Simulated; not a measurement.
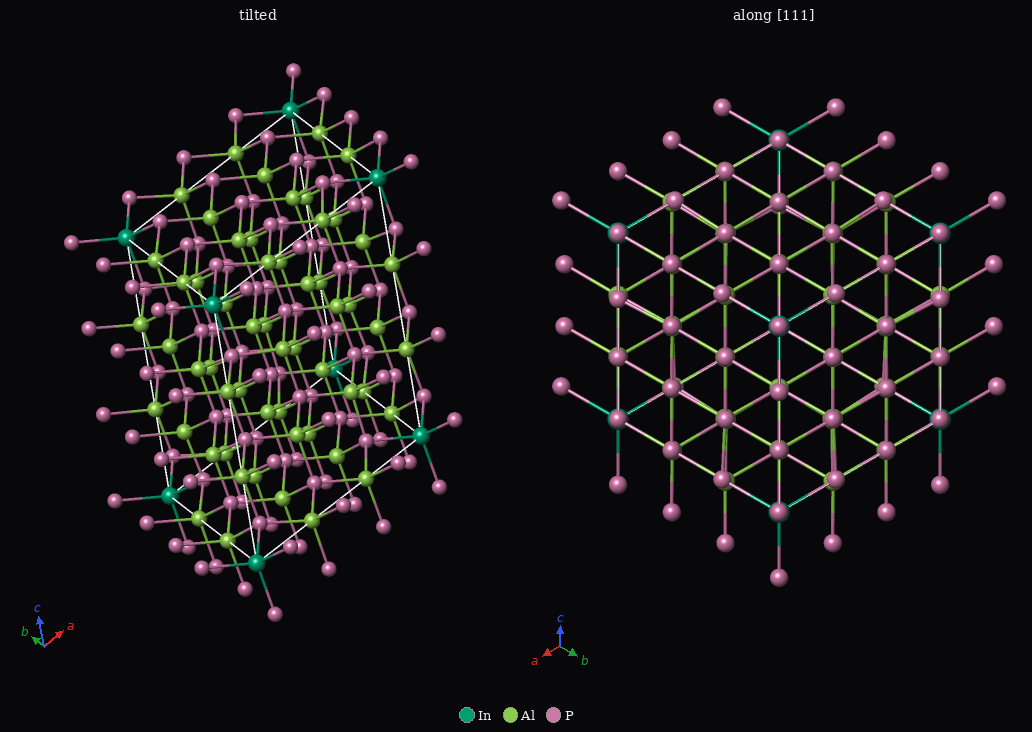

This ball-and-stick model is shown slightly off an axis and along [111]. The edges of the simulation cell are marked. Some neighbours outside the box are added. Cell: a = 11.563 Å, b = 11.563 Å, c = 11.563 Å, α = 60.00°, β = 60.00°, γ = 60.00°.

- The structure is one of Al26InP27.
- It takes space group F-43m (No. 216) on a face-centred cubic lattice.
- It has 54 atoms to the cell (26 Al, 1 In, 27 P).
- Each In atom has four P in a tetrahedral arrangement at about 2.5 Å around it. Al bonds to four P in a tetrahedral arrangement at about 2.3 Å.
- Numbers of contacts at bonding distance: P 4.
- The bonds build a three-dimensional framework.

The cell started as a structure as deposited in the Crystallography Open Database, repeated into a supercell with a point defect put in. The atoms were relaxed in a fixed cell with DFT, PBE, plane-wave PAW, scalar-relativistic.

Time and hardware: the run behind this (54 atoms in its input) took 1.8 min of wall time on one thread of Arm Neoverse V2, with a peak memory of 1.7 GiB. The host was shared, so the time is rough. The program was a development build.
